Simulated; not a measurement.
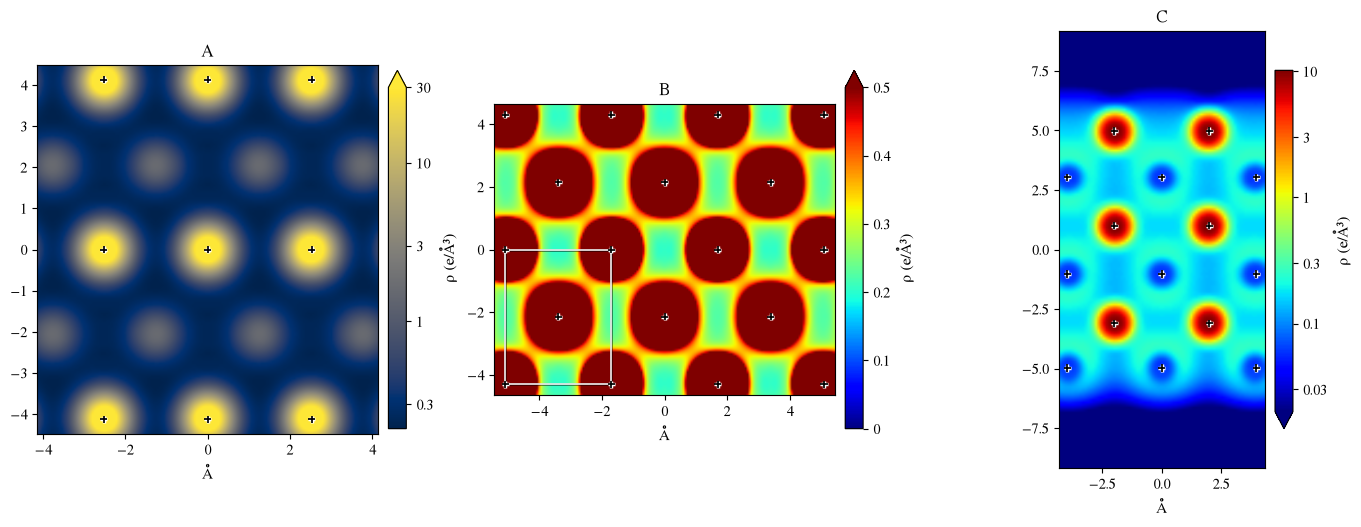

The valence charge density (pseudo) of 3 systems, each on a plane through atoms (crosses mark nuclei in the plane).

These are results of DFT r2SCAN, scalar-relativistic, plane waves, PAW, not measurements.

System 1: TiAl (slab), the (11̄0) plane of the calculation cell, a cut from vacuum to vacuum. Computed without spin polarisation.

```cif
data_structure
_symmetry_space_group_name_H-M 'P 1'
_symmetry_Int_Tables_number 1
_cell_length_a 2.8106
_cell_length_b 2.8106
_cell_length_c 25.1625
_cell_angle_alpha 90.000
_cell_angle_beta 90.000
_cell_angle_gamma 90.000
_cell_volume 198.77
loop_
_atom_site_label
_atom_site_type_symbol
_atom_site_fract_x
_atom_site_fract_y
_atom_site_fract_z
_atom_site_occupancy
Al1 Al 0.50000 0.50000 0.30286 1
Ti1 Ti 0.00000 0.00000 0.37742 1
Al2 Al 0.50000 0.50000 0.45985 1
Ti2 Ti 0.00000 0.00000 0.54001 1
Al3 Al 0.50000 0.50000 0.62145 1
Ti3 Ti 0.00000 0.00000 0.69841 1
```

System 2: TaRu, the (110) plane of the conventional cell. Space group P4/mmm; computed without spin polarisation.

System 3: Cu, the (100) plane of the conventional cell. Space group P6₃/mmc; a cell that goes back to a database of computed crystals (as listed there, or changed since), not necessarily the ambient phase; computed without spin polarisation.

> Match each panel to its system.

Panel A is system 3, Cu: the plane holds Cu. Cu–Cu (2.53 Å): the density is about 0.27 e/Å³ at the midpoint. Panel B is system 2, TaRu: the plane holds Ta and Ru. Ta–Ru (2.74 Å): ρ at the midpoint is about 0.36 e/Å³. Panel C is system 1, TiAl: the plane holds Al and Ti. Ti–Al (2.73 Å): ρ is about 0.23 e/Å³ halfway.

Wall times: r2SCAN single point (2 atoms), 6.2 s; r2SCAN cell relaxation (4 atoms), 50 s; r2SCAN relaxation (6 atoms), 66 s. They ran on one thread of AMD EPYC 9R45 (Zen 5). Launch command: `dft run input.yaml --threads 1 --pin off --max-ram 2560MiB --backend cpu --events-out ev --progress --plain --runs-dir out`. Each time covers all that its run computed. The hosts were shared, and the program was a development build.
